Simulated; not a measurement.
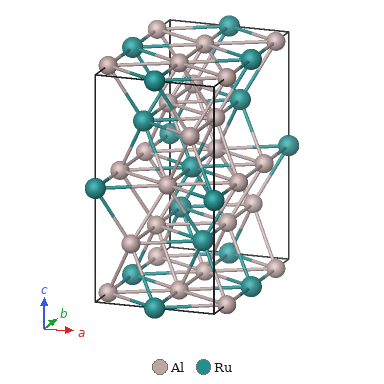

System: Al₂Ru, space group Fddd (No. 70). The picture shows the conventional cell.

Starting cell:
```xyz
6
Lattice="0.0000 3.9895 4.3915 2.3534 0.0000 4.3915 2.3534 3.9895 0.0000" Properties=species:S:1:pos:R:3 pbc="T T T"
Al    1.1767    0.6307    2.1957
Al    1.1767    3.3588    2.1957
Al    2.3534    1.3640    4.3915
Al    2.3534    6.6150    4.3915
Ru    3.5300    5.9843    6.5872
Ru    2.3534    3.9895    4.3915
```

Input of one of the runs behind the figure:
```
crystal:
  lattice:
    - [0.0, 3.9898374997, 4.3915250777]
    - [2.3524746913, 0.0, 4.3915250777]
    - [2.3524746913, 3.9898374997, 0.0]
  atoms:
    - { symbol: Al, position: [0.07906103, 0.42093897, 0.07906103] }
    - { symbol: Al, position: [0.42093897, 0.07906103, 0.42093897] }
    - { symbol: Al, position: [0.17093897, 0.82906103, 0.17093897] }
    - { symbol: Al, position: [0.82906103, 0.17093897, 0.82906103] }
    - { symbol: Ru, position: [0.75, 0.75, 0.75] }
    - { symbol: Ru, position: [0.5, 0.5, 0.5] }
basis:
  ecutwfc: 500
kpoints:
  mp_grid: { grid: [10, 10, 10] }
hamiltonian:
  xc: r2scan
scf:
  occupations: { method: gaussian, width: 0.01 }
output:
  forces: true
  stress: true
  eigenvalues: true
  write_density: true
  write_potential: true
  elf: true
  volumetric_format: npy
relax:
  adjacent_minimum: "off"
  f_tol: 0.005
  max_steps: 80
  cell: { stress_tol: 0.05 }
```

Run as:
```bash
dft run input.yaml --threads 1 --pin off --max-ram 2560MiB --backend cpu --events-out ev --progress --plain --runs-dir out
```

How it was computed, with an electronic-structure code: third-order Birch-Murnaghan fit to density functional energies at scaled volumes of the given relaxed cell, shape and atoms relaxed at each volume; energies count from the fitted minimum; plane waves with PAW datasets, Γ-centred k mesh. Level: r2SCAN, no spin polarisation.

```
       setting     value
   wave cutoff    500 eV
        k mesh  10×10×10
   occupations  Gaussian
smearing width   0.01 eV
```

What does the calculation give for the energy above the minimum and pressure against volume? The volume takes the values 12.919, 13.331, 13.743, 14.156, 14.568 Å³/atom.

A third-order Birch–Murnaghan fit gives V0 = 13.74 Å³/atom, B0 = 183 GPa and B′ = 4.3. The energy above the minimum is 31.5 meV/atom at volume 12.919 Å³/atom and 25.5 meV/atom at 14.568 Å³/atom; the lowest computed point is at volume 13.743 Å³/atom (0.0 meV/atom), and no other minimum shows among the points. The pressure falls from 12.93 GPa at volume 12.919 Å³/atom to −9.40 GPa at 14.568 Å³/atom, and changes sign near 13.74 Å³/atom.

```json
{"volume (Å³/atom)": "12.919", "energy above the minimum (meV/atom)": "31.5", "pressure (GPa)": "12.93"}
{"volume (Å³/atom)": "13.331", "energy above the minimum (meV/atom)": "7.4", "pressure (GPa)": "5.95"}
{"volume (Å³/atom)": "13.743", "energy above the minimum (meV/atom)": "0.0", "pressure (GPa)": "-0.01"}
{"volume (Å³/atom)": "14.156", "energy above the minimum (meV/atom)": "6.7", "pressure (GPa)": "-5.08"}
{"volume (Å³/atom)": "14.568", "energy above the minimum (meV/atom)": "25.5", "pressure (GPa)": "-9.40"}
```

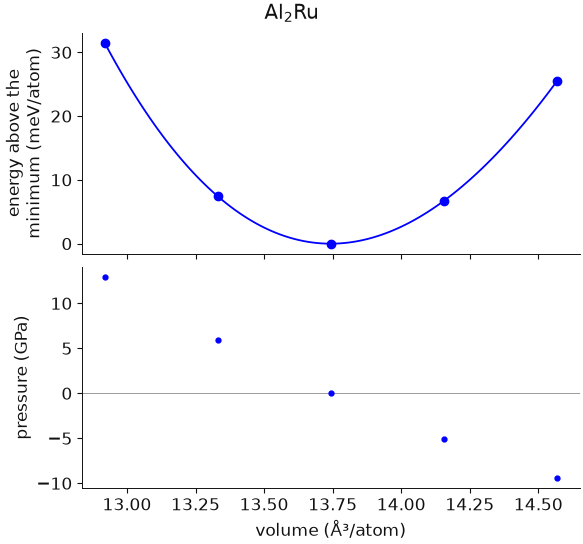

Limits of the calculation: a crossing between the sampled k points may be missed.

Wall time of the runs with 6 atoms in the input, where recorded: r2SCAN cell relaxation, 75 s; r2SCAN fixed-volume relaxation (4 runs), 91 to 95 s each. They ran on one thread of Intel Xeon 6975P-C (Granite Rapids). Each time covers all that its run computed. The hosts were shared with other jobs. The program was a development build.
